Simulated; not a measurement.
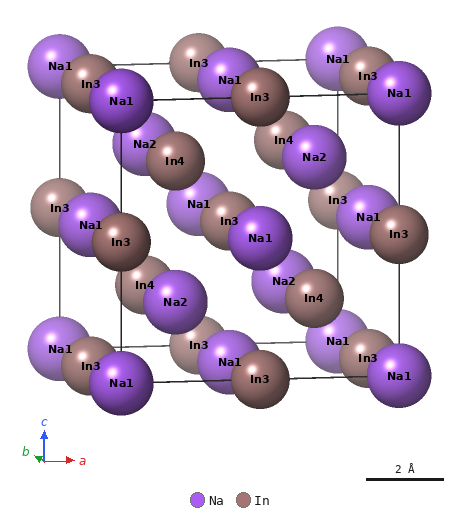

The starting point is crystalline NaIn (set up in Fd-3m). Style: spheres-only. Shown: the conventional cell (4 times the calculation's cell), slightly off an axis. Lengths and directions refer to the drawn axes.

Level of theory: DFT PBE, scalar-relativistic, plane waves, PAW. (plane-wave cutoff 420 eV; k-point mesh 10 × 10 × 10; occupations gaussian; smearing width 0.1 eV; no spin polarisation)

Now this is done to it. All lengths are scaled by −4.2 % (volume −12.0 %), the atoms keeping their fractional coordinates. No relaxation follows.

> What is the effect?

Near-neighbour distances before and after: In–Na 3.731 → 3.575 Å, In–Na 3.231 → 3.096 Å, Na–Na 3.231 → 3.096 Å, In–In 3.231 → 3.096 Å. The space group stays Fd-3m (No. 227). It costs 34.5 meV per atom. Pressure: 0.0 GPa before, 4.0 GPa after. All forces vanish by symmetry.

Drawn alike, the variant:

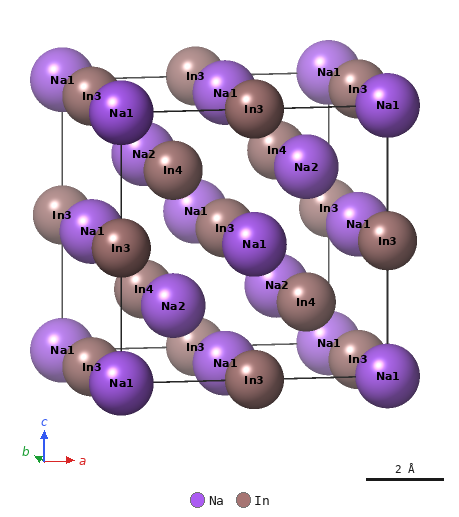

Of two timed runs behind this (PBE single point; inputs of 4 atoms), the shorter took 6.6 s of wall time and the longer 51 s, on one thread of Arm Neoverse V1. The hosts were shared, and the program was a development build.
